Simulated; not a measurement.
**AgPt₃: band-structure calculation**

The run: band-structure calculation of AgPt₃ (Pm-3m, 4 atoms in the cell). Method and program: DFT PBE, spin-orbit coupling, plane waves, PAW.

The structure derives from an entry of the Crystallography Open Database. It belongs to a series of runs on one base structure; here: spin-orbit coupling: bands, spin texture, Fermi surface.

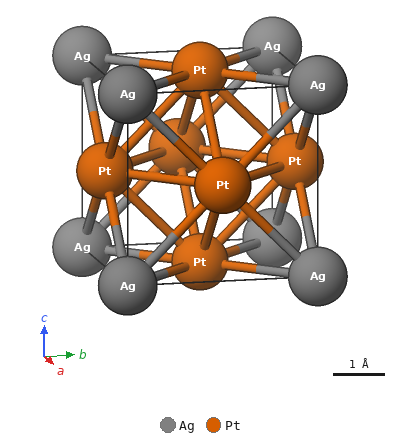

*The structure (ball-and-stick view of the cell of the calculation, seen slightly off an axis).*

Near neighbours in the crystal (not all of them lie inside the picture): Ag has 12 Pt at 2.76 Å; Pt has 4 Ag at 2.76 Å and 8 Pt at 2.76 Å.

### Input
```yaml
crystal:
  lattice:
    - [3.9, 0.0, 0.0]
    - [0.0, 3.9, 0.0]
    - [0.0, 0.0, 3.9]
  atoms:
    - { symbol: Ag, position: [0.0, 0.0, 0.0] }
    - { symbol: Pt, position: [0.0, 0.5, 0.5] }
    - { symbol: Pt, position: [0.5, 0.0, 0.5] }
    - { symbol: Pt, position: [0.5, 0.5, 0.0] }
basis:
  ecutwfc: 420
  ecutrho_ratio: 4
kpoints:
  mp_grid: { grid: [6, 6, 6] }
  band_path:
    path:
      - [[0.0, 0.0, 0.0], [0.0, 0.5, 0.0], [0.5, 0.5, 0.0], [0.0, 0.0, 0.0], [0.5, 0.5, 0.5], [0.0, 0.5, 0.0]]
      - [[0.5, 0.5, 0.5], [0.5, 0.5, 0.0]]
    npoints: 10
hamiltonian:
  xc: pbe
scf:
  occupations: { method: gaussian, width: 0.05 }
output:
  forces: true
  stress: true
  eigenvalues: true
  populations: true
  eigenstates:
    nscf_kmesh: { grid: [12, 12, 12] }
    de_dk: true
    e_range: [-2.5, 2.5]
  write_density: true
  write_potential: true
  elf: true
  volumetric_format: npy
magnetization:
  noncollinear: true
  spin_orbit: true
```

Run as:
```bash
dft run input.yaml --threads 8 --pin off --max-ram 15360MiB --backend cpu --events-out ev --progress --plain --runs-dir out
```

### Log
```
Engine: dft, aarch64-unknown-linux-gnu
Pseudopotentials: kind: paw_fr
Pseudopotential: Ag, paw_fr, valence charge 19, recommended cutoff 420 eV (normal), Ag.paw#standard-fr
Pseudopotential: Pt, paw_fr, valence charge 18, recommended cutoff 420 eV (normal), Pt.paw#standard-fr
Functional definition: PBE
  parameter kappa = 0.804
  parameter beta = 0.06672455060314922
  exchange = pbe_x(kappa = kappa, mu = beta*pi^2/3)
  correlation = pbe_c(beta = beta)
non-collinear run that drives no moment, with spin-orbit: no starting moment large enough to seed its density (crystal.atoms[].spin), no starting occupations that ask for one, no magnetisation constraint and no magnetic field, so the semilocal B_xc is pinned to zero
Crystal: 4 atoms, lattice volume = 59.319 Å³
Basis set: ecut = 420 eV, 1189 PW (Γ), exchange–correlation on 54×54×54 points (8 copies of the dense FFT grid, shifted against one another)
Bands: 88, of which v1, the nominal top of the filled ones, is band 73 counted from 1 (72 counted from 0)
Symmetry: 48 space group operations + 48 with time reversal
Magnetic group: BNS 221.93 (UNI 1595), of the structure as read, at distance tolerance 3.9e-5 Å
k-points: 20 of 216
Projection manifold: j_resolved (fully-relativistic pseudo-atomic orbitals)
Non-local potential: Ag, projectors of the file, l = 0: 3, l = 1: 4, l = 2: 4, l = 3: 2
Non-local potential: Pt, projectors of the file, l = 0: 3, l = 1: 4, l = 2: 4, l = 3: 2
PAW form: soft (Blöchl's): semilocal exchange-correlation on the pseudo side does not see the compensation charge
PAW one-centre angular grid: Ag, 590 points (default); XC on 96 Gauss nodes
PAW one-centre angular grid: Pt, 590 points (default); XC on 64 Gauss nodes
Initial density: superposition of atomic densities (chi_scale 0.1, normalization cell, long waves kept (reshape's long-wave potential 0.00 eV rms))
Initial wavefunctions: pseudopotential atomic-orbital guess
Functional: x = pbe(κ = 0.804, μ = 0.2195149727645171), c = pbe(β = 0.06672455060314922)
SCF iter   1: F=—  HF=-45267.271064 eV  |F-HF|=—  |Δ(HF+E_count)|=         —  Δρ=1.04e-1  dr2=7.31e0  dr2_m=0.00e0 (ungated)  ethr=3.10e-3  |M|=0.00e0 ∫|m|=0.00e0 μB  |m|>n=0.0e0 m-floor=0.0e0 τ_xc=0.0e0  β_m=0.30  ⟨swp⟩=5.5  Hψ=3492  notcnv=0  defer=44
preconditioner: auto → Resta (q_TF=auto, 2.824 Å⁻¹)  ε∞=11.0  [insulator: Δε(μ)=0.074 eV  Ē_g=9.770 eV  σ=0.050 eV  W_gap=0.68  n_scr=26 (ndim 8)  ℏωp=30.9 eV  f_vac=0.000  D(μ)=2.24/eV (n_scr^D=18)  ε∞_Penn≈11.0]
spin=Noncollinear: Resta preconditioning applied to the charge; magnetization (m_x, m_y, m_z) channels mix plain (no charge-response kernel on spin).
SCF iter   2: F=—  HF=-45265.972735 eV  |F-HF|=—  |Δ(HF+E_count)|=    1.30e0  Δρ=6.10e-2  dr2=2.35e0  dr2_m=0.00e0 (ungated)  ethr=3.10e-3  |M|=0.00e0 ∫|m|=0.00e0 μB  |m|>n=0.0e0 m-floor=0.0e0 τ_xc=0.0e0  β_m=0.49  ⟨swp⟩=2.4  Hψ=1306  notcnv=0  defer=160
SCF iter   3: F=—  HF=-45265.376120 eV  |F-HF|=—  |Δ(HF+E_count)|=   5.97e-1  Δρ=1.37e-2  dr2=6.11e-2  dr2_m=0.00e0 (ungated)  ethr=3.10e-3  |M|=0.00e0 ∫|m|=0.00e0 μB  |m|>n=0.0e0 m-floor=0.0e0 τ_xc=0.0e0  β_m=0.63  ⟨swp⟩=2.0  Hψ=1250  notcnv=0  defer=160
SCF iter   4: F=—  HF=-45265.380047 eV  |F-HF|=—  |Δ(HF+E_count)|=   3.93e-3  Δρ=4.12e-3  dr2=6.04e-3  dr2_m=0.00e0 (ungated)  ethr=8.37e-5  |M|=0.00e0 ∫|m|=0.00e0 μB  |m|>n=0.0e0 m-floor=0.0e0 τ_xc=0.0e0  β_m=0.73  ⟨swp⟩=1.9  Hψ=1065  notcnv=0  defer=156
SCF iter   5: F=—  HF=-45265.380124 eV  |F-HF|=—  |Δ(HF+E_count)|=   7.72e-5  Δρ=7.64e-4  dr2=2.19e-4  dr2_m=0.00e0 (ungated)  ethr=8.28e-6  |M|=0.00e0 ∫|m|=0.00e0 μB  |m|>n=0.0e0 m-floor=0.0e0 τ_xc=0.0e0  β_m=0.86  ⟨swp⟩=2.8  Hψ=1467  notcnv=0  defer=156
SCF iter   6: F=—  HF=-45265.380185 eV  |F-HF|=—  |Δ(HF+E_count)|=   6.12e-5  Δρ=1.33e-4  dr2=9.76e-6  dr2_m=0.00e0 (ungated)  ethr=3.00e-7  |M|=0.00e0 ∫|m|=0.00e0 μB  |m|>n=0.0e0 m-floor=0.0e0 τ_xc=0.0e0  β_m=0.93  ⟨swp⟩=2.0  Hψ=1416  notcnv=0  defer=156
SCF iter   7: F=—  HF=-45265.380196 eV  |F-HF|=—  |Δ(HF+E_count)|=   1.05e-5  Δρ=3.51e-5  dr2=6.31e-7  dr2_m=0.00e0 (ungated)  ethr=1.34e-8  |M|=0.00e0 ∫|m|=0.00e0 μB  |m|>n=0.0e0 m-floor=0.0e0 τ_xc=0.0e0  β_m=0.97  ⟨swp⟩=2.0  Hψ=1210  notcnv=0  defer=156
SCF iter   8: F=—  HF=-45265.380191 eV  |F-HF|=—  |Δ(HF+E_count)|=   4.71e-6  Δρ=5.54e-6  dr2=1.28e-8  dr2_m=0.00e0 (ungated)  ethr=8.64e-10  |M|=0.00e0 ∫|m|=0.00e0 μB  |m|>n=0.0e0 m-floor=0.0e0 τ_xc=0.0e0  β_m=0.98  ⟨swp⟩=2.1  Hψ=1189  notcnv=0  defer=156
SCF iter   9: F=—  HF=-45265.380191 eV  |F-HF|=—  |Δ(HF+E_count)|=  7.71e-10  Δρ=9.65e-7  dr2=3.69e-10  dr2_m=0.00e0 (ungated)  ethr=1.75e-11  |M|=0.00e0 ∫|m|=0.00e0 μB  |m|>n=0.0e0 m-floor=0.0e0 τ_xc=0.0e0  β_m=0.99  ⟨swp⟩=2.0  Hψ=1190  notcnv=0  defer=156
SCF iter  10: F=—  HF=-45265.380191 eV  |F-HF|=—  |Δ(HF+E_count)|=  7.28e-11  Δρ=2.15e-7  dr2=2.27e-11  dr2_m=0.00e0 (ungated)  ethr=1.00e-12  |M|=0.00e0 ∫|m|=0.00e0 μB  |m|>n=0.0e0 m-floor=0.0e0 τ_xc=0.0e0  β_m=1.00  ⟨swp⟩=2.3  Hψ=1179  notcnv=0  defer=156
SCF iter  11: F=—  HF=-45265.380191 eV  |F-HF|=—  |Δ(HF+E_count)|=  7.28e-12  Δρ=1.70e-7  dr2=1.48e-11  dr2_m=0.00e0 (ungated)  ethr=1.00e-12  |M|=0.00e0 ∫|m|=0.00e0 μB  |m|>n=0.0e0 m-floor=0.0e0 τ_xc=0.0e0  β_m=0.85  ⟨swp⟩=10.7  Hψ=4185  notcnv=0
SCF iter  12: F=-45265.380191 eV  HF=-45265.380191 eV  |F-HF|=7.28e-12  |Δ(HF+E_count)|=  1.46e-11  Δρ=7.07e-8  dr2=2.28e-12  dr2_m=0.00e0 (ungated)  ethr=1.00e-12  |M|=0.00e0 ∫|m|=0.00e0 μB  |m|>n=0.0e0 m-floor=0.0e0 τ_xc=0.0e0  ⟨swp⟩=4.0  Hψ=2802  notcnv=0
SCF 1 converged in 12 iterations: F = -45265.380191 eV  dr2 = 2.28e-12
  greatest PAW one-centre occupation: 1.000 electrons in one spin orbital (limit 2), on the Ag atom at site 0 (counted from 0), in its partial waves of l = 0
```

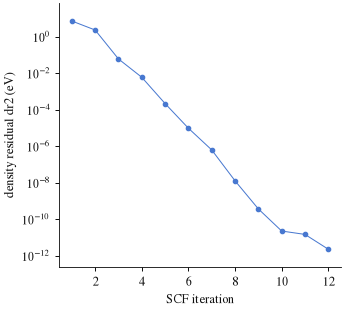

*Convergence of the self-consistent field: density residual dr2 against the SCF iteration.*

The residual falls at every step.

```
NSCF: frozen V_eff on 62 k-points
NSCF: frozen V_eff on 84 k-points
SCF converged after 12 iterations
Magnetization: |M| = 0.0000 μB,  M = (+0.0000, +0.0000, +0.0000) μB
Absolute magnetization: 0.0000 μB (∫|m|)
  site 0: m = (+0.0000, +0.0000, +0.0000) μB, |m| = 0.0000 μB  (R = 1.14 Å)
  site 1: m = (+0.0000, +0.0000, +0.0000) μB, |m| = 0.0000 μB  (R = 1.14 Å)
  site 2: m = (+0.0000, +0.0000, +0.0000) μB, |m| = 0.0000 μB  (R = 1.14 Å)
  site 3: m = (+0.0000, +0.0000, +0.0000) μB, |m| = 0.0000 μB  (R = 1.14 Å)
Free energy (F): -45265.380191 eV
Harris-Foulkes:  -45265.380191 eV  (|F-HF|=7.28e-12)
Internal energy: -45265.374122 eV  (E = F + TS)
E sigma→0 (E₀):  -45265.377157 eV
Entropy (-TS):   -0.006069 eV (-1.517 meV/atom)
Fermi energy:    23.015605 eV
--- Per-component energies (eV) ---
  E_band       = -550.184406
  E_kinetic    = 2446.908643
  E_local      = -6283.926131  (includes V_loc(G=0)·N_el)
  E_nonlocal   = 642.515177
  E_hartree    = 2526.747802
  E_xc         = -974.061216
  E_vxc        = -1148.852328  (∫ρ·V_xc dr)
  E_paw        = -32344.070239  (= ΣΔE_a)
  E_vpaw       = -1260.326016  (= ΣTr[D̂ρ^β])
  E_aug_tail   = 0.000749  (compensation charges beyond the density's cutoff)
  E_ewald      = -11279.488907
  E_smearing   = -0.006069  (= −TS)
  E_closure    = 0.000000  (closes the sum)
  Σ components = -45265.380191   (vs F -45265.380191, Δ=0.00e0)
--- Forces (eV/Å), atoms counted from 1 ---
  atom   1  Ag    -0.00000000     0.00000000    -0.00000000
  atom   2  Pt    -0.00000000    -0.00000000     0.00000000
  atom   3  Pt     0.00000000     0.00000000     0.00000000
  atom   4  Pt    -0.00000000     0.00000000     0.00000000
  max |Σ_I F_I| component: 2.95e-29 eV/Å
--- Stress (GPa, compression-positive) ---
       18.918747       0.000000       0.000000
        0.000000      18.918747       0.000000
        0.000000       0.000000      18.918747
  P = ⅓ Tr σ = 18.9187 GPa (189.187 kbar)
--- Band table (eV; the first three rows and the last of 20) ---
  k-point 0: bands = ["-75.2084", "-75.2084", "-75.1716", "-75.1716", "-75.1716", "-75.1716", "-68.9703", "-68.9703", "-40.5787", "-40.5787", "-40.5787", "-40.5787", "-40.4682", "-40.4682", "-35.9979", "-35.9979", "-30.9045", "-30.9045", "-30.9045", "-30.9045", "-25.8409", "-25.8409", "-25.6851", "-25.6851", "-25.6851", "-25.6851", "-25.5254", "-25.5254", "-25.4001", "-25.4001", "-25.4001", "-25.4001", "13.0869", "13.0869", "15.7776", "15.7776", "15.7776", "15.7776", "15.9121", "15.9121", "16.1591", "16.1591", "16.2015", "16.2015", "16.2015", "16.2015", "18.4500", "18.4500", "18.4500", "18.4500", "19.1400", "19.1400", "20.5028", "20.5028", "20.5028", "20.5028", "22.1191", "22.1191", "22.1191", "22.1191", "22.2320", "22.2320", "22.4113", "22.4113", "22.4113", "22.4113", "23.2804", "23.2804", "23.4527", "23.4527", "23.9941", "23.9941", "23.9941", "23.9941", "24.4667", "24.4667", "24.4667", "24.4667", "25.0162", "25.0162", "31.6640", "31.6640", "31.6640", "31.6640", "33.1908", "33.1908", "33.7441", "33.7441"]
  k-point 1: bands = ["-75.2062", "-75.2062", "-75.1738", "-75.1738", "-75.1716", "-75.1716", "-68.9703", "-68.9703", "-40.5787", "-40.5787", "-40.5722", "-40.5722", "-40.4747", "-40.4747", "-35.9981", "-35.9981", "-30.9044", "-30.9044", "-30.9043", "-30.9043", "-25.8233", "-25.8233", "-25.6814", "-25.6814", "-25.6721", "-25.6721", "-25.5293", "-25.5293", "-25.4259", "-25.4259", "-25.4111", "-25.4111", "13.4493", "13.4493", "15.9356", "15.9356", "16.0147", "16.0147", "16.1484", "16.1484", "16.3206", "16.3206", "16.3908", "16.3908", "16.4158", "16.4158", "18.3490", "18.3490", "18.5857", "18.5857", "19.1942", "19.1942", "20.2710", "20.2710", "20.5122", "20.5122", "21.3068", "21.3068", "21.3155", "21.3155", "22.0721", "22.0721", "22.1003", "22.1003", "22.2525", "22.2525", "22.2839", "22.2839", "23.0056", "23.0056", "23.2505", "23.2505", "23.3433", "23.3433", "23.7685", "23.7685", "26.1796", "26.1796", "26.5217", "26.5217", "31.3253", "31.3253", "31.7200", "31.7200", "33.5595", "33.5595", "33.7966", "33.7966"]
  k-point 2: bands = ["-75.2006", "-75.2006", "-75.1794", "-75.1794", "-75.1716", "-75.1716", "-68.9703", "-68.9703", "-40.5787", "-40.5787", "-40.5555", "-40.5555", "-40.4915", "-40.4915", "-35.9984", "-35.9984", "-30.9041", "-30.9041", "-30.9038", "-30.9038", "-25.7857", "-25.7857", "-25.6618", "-25.6618", "-25.6392", "-25.6392", "-25.5425", "-25.5425", "-25.4920", "-25.4920", "-25.4345", "-25.4345", "14.4468", "14.4468", "16.1933", "16.1933", "16.5820", "16.5820", "16.7136", "16.7136", "16.7616", "16.7616", "17.0056", "17.0056", "17.0357", "17.0357", "17.9389", "17.9389", "18.8699", "18.8699", "19.1585", "19.1585", "19.6101", "19.6101", "19.9400", "19.9400", "20.0002", "20.0002", "20.5835", "20.5835", "20.8309", "20.8309", "21.2897", "21.2897", "21.7521", "21.7521", "21.7629", "21.7629", "21.8011", "21.8011", "22.3973", "22.3973", "22.6536", "22.6536", "23.6930", "23.6930", "28.3793", "28.3793", "28.8584", "28.8584", "30.7690", "30.7690", "30.9971", "30.9971", "32.7732", "32.7732", "33.0801", "33.0801"]
  k-point 19: bands = ["-75.1838", "-75.1838", "-75.1838", "-75.1838", "-75.1838", "-75.1838", "-68.9703", "-68.9703", "-40.5441", "-40.5441", "-40.5429", "-40.5429", "-40.5429", "-40.5429", "-36.0008", "-36.0008", "-30.9055", "-30.9055", "-30.9055", "-30.9055", "-25.8135", "-25.8135", "-25.7494", "-25.7494", "-25.5976", "-25.5976", "-25.5976", "-25.5976", "-25.4003", "-25.4003", "-25.4003", "-25.4003", "15.5241", "15.5241", "15.5706", "15.5706", "15.5706", "15.5706", "16.1100", "16.1100", "18.0713", "18.0713", "18.0713", "18.0713", "18.4010", "18.4010", "18.4010", "18.4010", "18.9923", "18.9923", "18.9923", "18.9923", "19.0436", "19.0436", "19.6212", "19.6212", "21.6390", "21.6390", "22.1309", "22.1309", "22.1309", "22.1309", "22.2406", "22.2406", "22.2406", "22.2406", "22.3400", "22.3400", "22.3400", "22.3400", "22.3945", "22.3945", "22.8692", "22.8692", "22.9103", "22.9103", "23.4759", "23.4759", "23.4759", "23.4759", "28.3088", "28.3088", "28.6342", "28.6342", "28.6342", "28.6342", "30.2524", "30.2524"]
--- Löwdin populations: 4 sites ---
  site symbol       q [e]
     0     Ag     18.5739
     1     Pt     17.9368
     2     Pt     17.9368
     3     Pt     17.9368
  spilling = 0.008433 (of n_electrons = 73.000000)
--- Fermi surface from the table of eigenstates, both spin states counted (twice the sheets' area in a run without spin) ---
  How far the three rows differ hints at the mesh's error and does not bound it.
  reading                E - E_F (eV)   area (Å⁻²)  resistivity times mean free path along x, y, z (Ω·m²), under one mean free path over the surface
  by tetrahedra               -0.0233       39.502  7.7393e-16  7.7393e-16  7.7393e-16
  by the states' slopes  not read: the table lacks a row of a band that the level cuts (widen output.eigenstates.e_range, raise output.eigenstates.top_band)
  on every second point       -0.0331       33.245  9.1959e-16  9.1959e-16  9.1959e-16
```

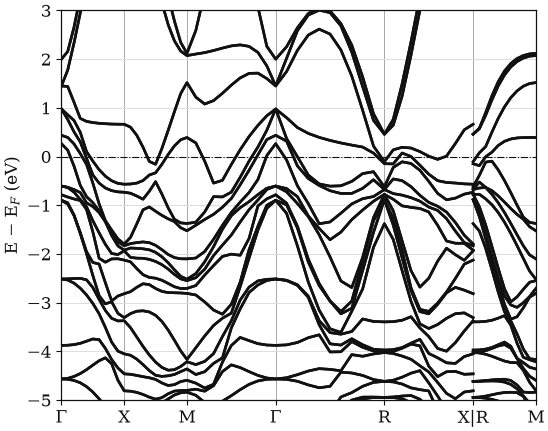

*Band structure along Γ–X–M–Γ–R–X|R–M, with energies from the Fermi level.*

Bands cross the Fermi level: a metal at this level of theory.

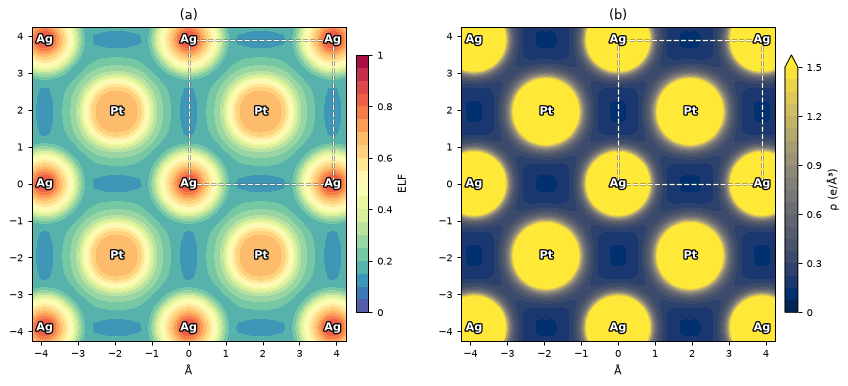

*(a) ELF; (b) valence pseudo-density on the (100) plane of the conventional cell.*

Ag–Pt (2.76 Å): the density is about 0.33 e/Å³ at the midpoint; the ELF is about 0.20 at the midpoint (no localised pair between them). Away from the nuclei the density in this plane falls to 0.14 e/Å³ at its lowest. The strong features right at Ag and Pt lie inside the PAW spheres (semicore, d or f shells) and say nothing about bonding. The fields are those of the smooth PAW valence density.

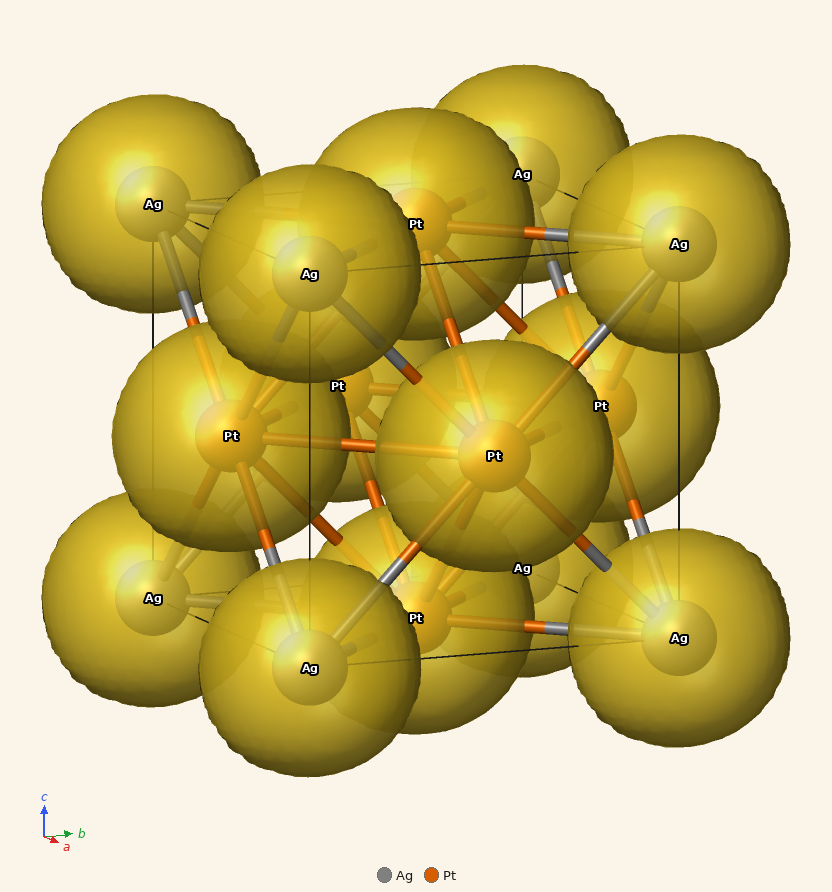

*Isosurface of the valence electron density at 0.5 e/Å³ (yellow), seen slightly off an axis. Sticks mark near contacts. The outline is the cell set on symmetry axes.*

At this value the density breaks into separate islands; it holds about 85 % of the electrons treated as valence (semicore included). It is pinched off along the Ag–Pt (2.76 Å) and Pt–Pt (2.76 Å) contacts. On the grid the lowest density along these lines, outside the cores, is 0.33 e/Å³ (Ag–Pt, 2.76 Å) and 0.39 e/Å³ (Pt–Pt, 2.76 Å).

### Summary

| quantity | value |
| --- | --- |
| outcome | converged |
| space group (tolerance 0.01 Å) | Pm-3m (221) |
| electrons treated | 73 |
| free energy | −45265.3802 eV |
| Fermi energy | 23.016 eV |
| gap on the k-point mesh | none (metallic) |
| net moment of the cell | 0.00 μB |
| integrated absolute moment | 0.00 μB |
| pressure | 18.92 GPa |
| largest force (length of the vector) | under 0.001 eV/Å |
| hardware | 8 threads of Arm Neoverse V1, 24 GiB of memory available, shared host |
| wall time | 36 s (CPU time 4.7 min) |
| peak memory | 1.2 GiB |

### Remarks

The cell is under a pressure of 18.9 GPa at this level, so it is not at its volume of zero pressure.
